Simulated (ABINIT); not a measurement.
NbB₂: geometry relaxation (part 1 of 3)

The run: geometry relaxation of NbB₂ (P6/mmm, 3 atoms in the cell). Method and program: Kohn-Sham DFT of a periodic cell, r2SCAN, JTH PAW PBE v2.0, no spin polarisation (ABINIT 10.8.3).

The structure derives from an entry of the Crystallography Open Database.

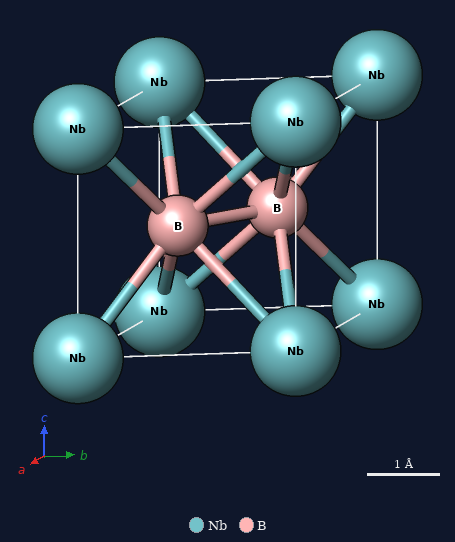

The structure as given in the input (ball-and-stick view of the cell of the calculation, seen slightly off an axis).

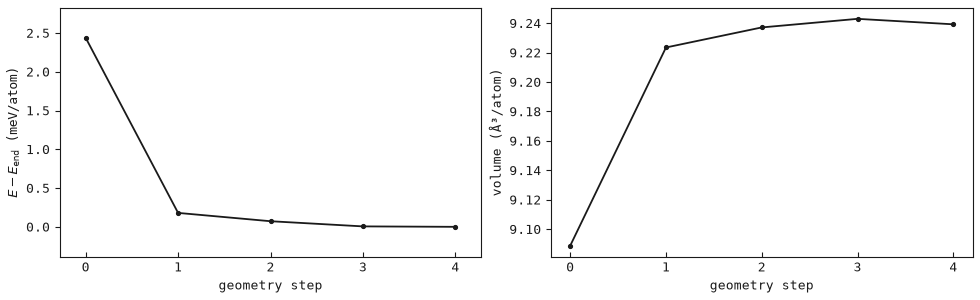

Progress of the relaxation, step by step (steps are counted from 0).

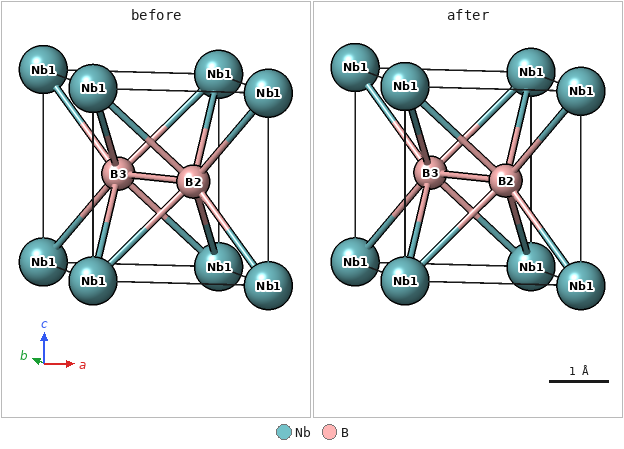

Before (left) and after (right) the relaxation, at one scale (ball-and-stick view of the cell of the calculation, seen slightly off an axis). No atom moves by more than 0.005 Å relative to the cell. Cell: a = b 3.086 → 3.096 Å (+0.3 %), c 3.306 → 3.340 Å (+1.0 %). Volume +1.7 %. Distances before and after: Nb1–B2 2.430 → 2.446 Å, B2–B3 1.782 → 1.787 Å. The space group stays P6/mmm (No. 191). Over 4 geometry steps the energy falls by 2.4 meV per atom. All forces vanish by symmetry, so only the cell relaxes. (Atoms are counted from 1 in the order of the input.)

The input that produced these results follows, with the program's output.

### The input
```
pp_dirpath "./"
pseudos "Nb.GGA_PBE-JTH.xml, B.GGA_PBE-JTH.xml"

acell 5.8316948206 5.8316948206 6.247434568
rprim
     1.0000000000     0.0000000000     0.0000000000
    -0.5000000000     0.8660254038     0.0000000000
     0.0000000000     0.0000000000     1.0000000000
ntypat 2
znucl 41 5
natom 3
typat 1 2 2
xred
     0.0000000000     0.0000000000     0.0000000000
     0.6666666667     0.3333333333     0.5000000000
     0.3333333333     0.6666666667     0.5000000000
chkprim 0
chksymtnons 0
tolsym 1.0e-6

ecut 517.016339 eV
pawecutdg 38.0
pawovlp -1

kptopt 1
ngkpt 7 7 6
nshiftk 1
shiftk 0.0 0.0 0.0

ixc -497498
usekden 1
pawxcdev 0

nband 14
occopt 3
tsmear 0.05 eV

nstep 100
tolvrs 1.0e-7

iomode 3
prtwf 0
prtden 0
prteig 0
prtebands 0

ionmov 2
ntime 60
tolmxf 0.0005
optcell 2
dilatmx 1.08
ecutsm 0.5
```

Command:
```bash
abinit run.abi > log 2>&1
```

### Log
```
.Version 10.8.3 of ABINIT
 Symmetries : space group P6/m m m (#191); Bravais hP (primitive hexag.)
================================================================================
 Values of the parameters that define the memory need of the present run
     intxc =       0    ionmov =       2      iscf =      17    lmnmax =      18
     lnmax =       6     mgfft =      30  mpssoang =       3    mqgrid =    3001
     natom =       3  nloc_mem =       2    nspden =       1   nspinor =       1
    nsppol =       1      nsym =      24    n1xccc =       1    ntypat =       2
    occopt =       3   xclevel =       2
       mpw =         931          nfft =       21870          nkpt =          32
 PAW method is used; the additional fine FFT grid is defined by:
   mgfftf=        40    nfftf =     51840
================================================================================
================================================================================

--------------------------------------------------------------------------------
------------- Echo of variables that govern the present computation ------------
--------------------------------------------------------------------------------
 -outvars: echo values of preprocessed input variables --------
            acell      5.8316948206E+00  5.8316948206E+00  6.2474345680E+00 Bohr
              amu      9.29063800E+01  1.08110000E+01
          chkprim           0
      chksymtnons           0
          dilatmx      1.08000000E+00
             ecut      1.90000000E+01 Hartree
           ecutsm      5.00000000E-01 Hartree
           ionmov           2
              ixc     -497498
         kptrlatt        7    0    0      0    7    0      0    0    6
          kptrlen      3.74846074E+01
            natom           3
            nband          14
            ngfft          27      27      30
          ngfftdg          36      36      40
             nkpt          32
            nstep         100
             nsym          24
            ntime          60
           ntypat           2
           occopt           3
          optcell           2
        pawecutdg      3.80000000E+01 Hartree
          pawovlp     -1.0000000000E+00
         pawxcdev           0
           prtden           0
        prtebands           0
           prteig           0
          prtkden           1
            prtwf           0
            rprim      1.0000000000E+00  0.0000000000E+00  0.0000000000E+00
                      -5.0000000000E-01  8.6602540380E-01  0.0000000000E+00
                       0.0000000000E+00  0.0000000000E+00  1.0000000000E+00
          spgroup         191
           tolmxf      5.00000000E-04
           tolsym      1.00000000E-06
           tolvrs      1.00000000E-07
           tsmear      1.83746611E-03 Hartree
            typat      1  2  2
          usekden           1
           useylm           1
           xangst      0.0000000000E+00  0.0000000000E+00  0.0000000000E+00
                       1.5429999990E+00  8.9085146477E-01  1.6529999989E+00
                       2.0242691361E-16  1.7817029295E+00  1.6529999989E+00
            xcart      0.0000000000E+00  0.0000000000E+00  0.0000000000E+00
                       2.9158474103E+00  1.6834652873E+00  3.1237172840E+00
                       3.8253142723E-16  3.3669305746E+00  3.1237172840E+00
             xred      0.0000000000E+00  0.0000000000E+00  0.0000000000E+00
                       6.6666666667E-01  3.3333333333E-01  5.0000000000E-01
                       3.3333333333E-01  6.6666666667E-01  5.0000000000E-01
            znucl       41.00000    5.00000

================================================================================

 chkinp: Checking input parameters for consistency.

================================================================================
== DATASET  1 ==================================================================

--- !DatasetInfo
iteration_state: {dtset: 1, }
dimensions: {natom: 3, nkpt: 32, mband: 14, nsppol: 1, nspinor: 1, nspden: 1, mpw: 931, }
cutoff_energies: {ecut:  19.0, pawecutdg:  38.0, }
electrons: {nelect:   1.90000000E+01, charge:   0.00000000E+00, occopt:   3.00000000E+00, tsmear:   1.83746611E-03, }
meta: {optdriver: 0, ionmov: 2, optcell: 2, iscf: 17, paral_kgb: 0, }
...

 Real(R)+Recip(G) space primitive vectors, cartesian coordinates (Bohr,Bohr^-1):
 R(1)=  5.8316948  0.0000000  0.0000000  G(1)=  0.1714767  0.0990021  0.0000000
 R(2)= -2.9158474  5.0503959  0.0000000  G(2)=  0.0000000  0.1980043  0.0000000
 R(3)=  0.0000000  0.0000000  6.2474346  G(3)=  0.0000000  0.0000000  0.1600657
 Unit cell volume ucvol=  1.8400174E+02 bohr^3
 Angles (23,13,12)=  9.00000000E+01  9.00000000E+01  1.20000000E+02 degrees

 Coarse grid specifications (used for wave-functions):

 getcut: wavevector=  0.0000  0.0000  0.0000  ngfft=  27  27  30
         ecut(hartree)=     22.162   => boxcut(ratio)=   2.10591

 Fine grid specifications (used for densities):

 getcut: wavevector=  0.0000  0.0000  0.0000  ngfft=  36  36  40
         ecut(hartree)=     44.323   => boxcut(ratio)=   2.05981

--- Pseudopotential description ------------------------------------------------
- pspini: atom type   1  psp file is ./Nb.GGA_PBE-JTH.xml
 Pseudopotential format is: paw10
 basis_size (lnmax)=  6 (lmn_size= 18), orbitals=   0   0   1   1   2   2
 Spheres core radius: rc_sph= 2.22094190
 Shapefunction is BESSEL type: shapef(r,l)=aa(1,l)*jl(q(1,l)*r)+aa(2,l)*jl(q(2,l)*r)
 Radius for shape functions =  1.90969629
 Compensation charge density is not taken into account in XC energy/potential

- pspini: atom type   2  psp file is ./B.GGA_PBE-JTH.xml
 Pseudopotential format is: paw10
 basis_size (lnmax)=  4 (lmn_size=  8), orbitals=   0   0   1   1
 Spheres core radius: rc_sph= 1.70616958
 Shapefunction is SIN type: shapef(r)=[sin(pi*r/rshp)/(pi*r/rshp)]**2
 Radius for shape functions =  1.40269776
 Compensation charge density is not taken into account in XC energy/potential

   4.56948581E+02                                ecore*ucvol(ha*bohr**3)
--------------------------------------------------------------------------------

================================================================================

=== [ionmov= 2] Broyden-Fletcher-Goldfarb-Shanno method (forces)
================================================================================

--- Iteration: ( 1/60) Internal Cycle: (1/1)
--------------------------------------------------------------------------------

---SELF-CONSISTENT-FIELD CONVERGENCE--------------------------------------------

--- !BeginCycle
iteration_state: {dtset: 1, itime: 1, icycle: 1, }
solver: {iscf: 17, nstep: 100, nline: 4, wfoptalg: 10, }
tolerances: {tolvrs: 1.00E-07, }
...

     iter   Etot(hartree)      deltaE(h)  residm     nres2
 ETOT  1  -49.347266694559    -4.935E+01 4.820E-01 2.440E+01
 ETOT  2  -49.190816402901     1.565E-01 2.755E-02 2.401E+00
 ETOT  3  -49.193931213098    -3.115E-03 6.065E-03 3.957E-01
 ETOT  4  -49.194616242923    -6.850E-04 4.367E-03 4.771E-03
 ETOT  5  -49.194636964199    -2.072E-05 2.921E-03 8.580E-04
 ETOT  6  -49.194637851846    -8.876E-07 9.736E-04 1.149E-04
 ETOT  7  -49.194637727771     1.241E-07 5.689E-04 1.686E-06
 ETOT  8  -49.194637744259    -1.649E-08 2.238E-04 1.753E-07
 ETOT  9  -49.194637746060    -1.801E-09 1.591E-04 1.841E-07
 ETOT 10  -49.194637745736     3.241E-10 9.900E-05 7.422E-10

 At SCF step   10       nres2   =  7.42E-10 < tolvrs=  1.00E-07 =>converged.

Result for kinetic energy density :

--------------------------------------------------------------------------------
 Total kinetic energy density [Ha/Bohr^3]
)     Maximum=    1.2713E+00  at reduced coord.    0.0000    0.0000    0.0000
)     Minimum=    1.3335E-02  at reduced coord.    0.6667    0.3333    0.0000
   Integrated=    1.6786E+01
--------------------------------------------------------------------------------

 Cartesian components of stress tensor (hartree/bohr^3)
  sigma(1 1)= -1.45370710E-04  sigma(3 2)=  0.00000000E+00
  sigma(2 2)= -1.45370710E-04  sigma(3 1)=  0.00000000E+00
  sigma(3 3)= -2.01044149E-04  sigma(2 1)=  0.00000000E+00

--- !ResultsGS
iteration_state: {dtset: 1, itime: 1, icycle: 1, }
comment   : Summary of ground state results
lattice_vectors:
- [  5.8316948,   0.0000000,   0.0000000, ]
- [ -2.9158474,   5.0503959,   0.0000000, ]
- [  0.0000000,   0.0000000,   6.2474346, ]
lattice_lengths: [   5.83169,    5.83169,    6.24743, ]
lattice_angles: [ 90.000,  90.000, 120.000, ] # degrees, (23, 13, 12)
lattice_volume:   1.8400174E+02
convergence: {deltae:  3.241E-10, res2:  7.422E-10, residm:  9.900E-05, diffor: null, }
etotal    :  -4.91946377E+01
entropy   :   0.00000000E+00
fermie    :   5.61941013E-01
cartesian_stress_tensor: # hartree/bohr^3
- [ -1.45370710E-04,   0.00000000E+00,   0.00000000E+00, ]
- [  0.00000000E+00,  -1.45370710E-04,   0.00000000E+00, ]
- [  0.00000000E+00,   0.00000000E+00,  -2.01044149E-04, ]
pressure_GPa:   4.8229E+00
xred      :
- [  0.0000E+00,   0.0000E+00,   0.0000E+00, Nb]
- [  6.6667E-01,   3.3333E-01,   5.0000E-01,  B]
- [  3.3333E-01,   6.6667E-01,   5.0000E-01,  B]
cartesian_forces: # hartree/bohr
- [ -0.00000000E+00,  -0.00000000E+00,  -0.00000000E+00, ]
- [ -0.00000000E+00,  -0.00000000E+00,  -0.00000000E+00, ]
- [ -0.00000000E+00,  -0.00000000E+00,  -0.00000000E+00, ]
force_length_stats: {min:   0.00000000E+00, max:   0.00000000E+00, mean:   0.00000000E+00, }
...

 Integrated electronic density in atomic spheres:
 ------------------------------------------------
 Atom  Sphere_radius  Integrated_density
    1        2.22094         10.24794550
    2        1.70617          1.88065271
    3        1.70617          1.88065271

---OUTPUT-----------------------------------------------------------------------
```
